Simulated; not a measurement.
System: TiC.

```
Ti C
1.0
     2.16400   -2.16400    0.00000
     2.16400    2.16400    0.00000
     0.00000    0.00000    4.19816
Ti C
2 2
Direct
  0.00000 0.00000 0.00000
  0.50000 0.50000 0.50000
  0.50000 0.50000 0.00000
  0.00000 0.00000 0.50000
```

Space group I4/mmm; changed on purpose from its base cell (strain +0.000 along x and y, -0.030 along z, atoms carried along); computed pressure about 9 GPa in this cell; computed without spin polarisation.

Level of theory: DFT r2SCAN, scalar-relativistic, plane waves, PAW.

### What will maps of the valence pseudo-density and electron localisation function show?

Ti–C (2.16 Å): the density is about 0.51 e/Å³ at the midpoint; the ELF peaks at about 0.80 in the valence shell of C, 0.7 Å from its nucleus, and is about 0.30 at the midpoint.

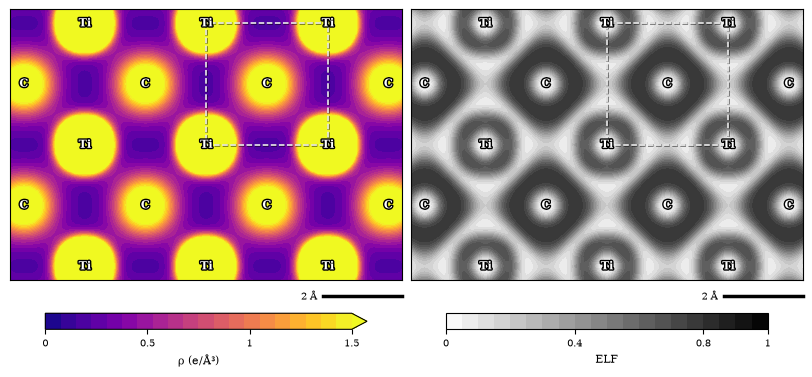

Computed valence pseudo-density and electron localisation function on the (001) plane of the conventional cell, in this order. 

In a PAW calculation such maps are meaningful between the atoms, not at the nuclei.

The r2SCAN single point behind this (2 atoms in its input) took 14 s of wall time on one thread of Intel Xeon at 2.7 GHz, with a peak memory of 0.49 GiB. The host was shared with other jobs. The program was a development build.
